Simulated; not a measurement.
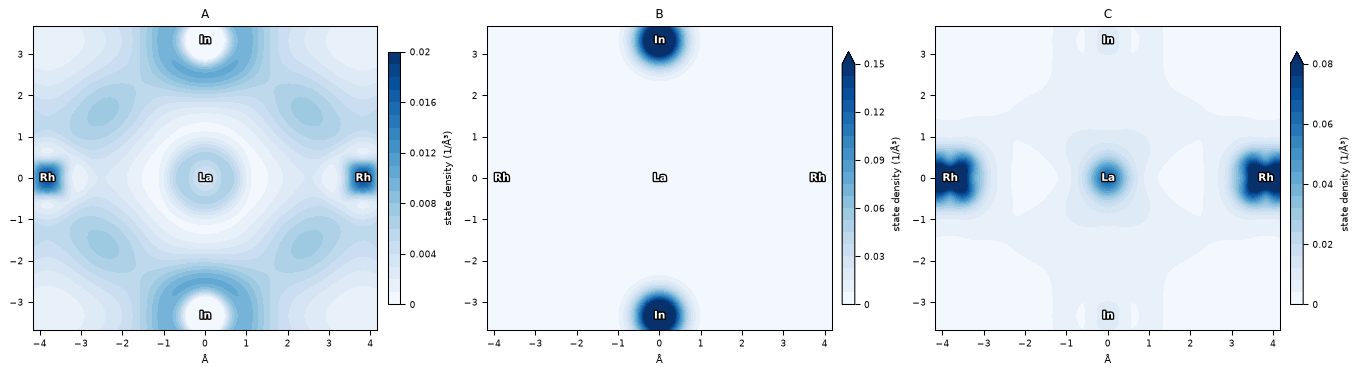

LaIn$_{5}$Rh: densities of the states in three energy windows, on the (11̄0) plane of the conventional cell.

Space group P4/mmm. The cell comes from a database of computed structures, not from a measurement.

Computed with DFT PBE, scalar-relativistic, plane waves, PAW.

Core electrons are frozen (PAW), so the fields are smoothed inside the atomic spheres.

```
La In Rh
1.0
     4.71134    0.00000    0.00000
     0.00000    4.71134    0.00000
     0.00000    0.00000    7.64191
La In Rh
1 5 1
Direct
  0.00000 0.00000 0.00000
  0.50000 0.50000 0.00000
  0.50000 0.00000 0.69223
  0.00000 0.50000 0.30777
  0.50000 0.00000 0.30777
  0.00000 0.50000 0.69223
  0.00000 0.00000 0.50000
```

Q: The windows, about the Fermi level, are −14.8 to −14.1 eV, −9.0 to −6.0 eV and −0.25 to +0.25 eV. Which panel shows which?

A: Panel A: −9.0 to −6.0 eV, the lower third of the occupied valence band, mainly In 5s (50 %) and In 5p (30 %).
Panel B: −14.8 to −14.1 eV, a separate group of bands (semicore or deep states), mainly In 4d (over 95 %).
Panel C: −0.25 to +0.25 eV, the states at the Fermi level, mainly In 5p (45 %), La 5d (15 %) and Rh 4d (15 %).
The characters are Löwdin shares on a minimal set of atomic orbitals. At the bottom of an sp band the diffuse p orbitals of such a set take a share of s-like charge between the atoms, so the p share there is overstated.

Cost: of two timed runs behind this (inputs of 7 atoms), the shorter needed 23 s of wall time and the longer 48 s, on 2 threads of AMD EPYC 7R43 (Zen 3). Launch command: `dft run input.yaml --threads 2 --pin off --max-ram 4096MiB --backend cpu --events-out ev --progress --plain --runs-dir out`. The hosts were shared with other jobs. The program was a development build.
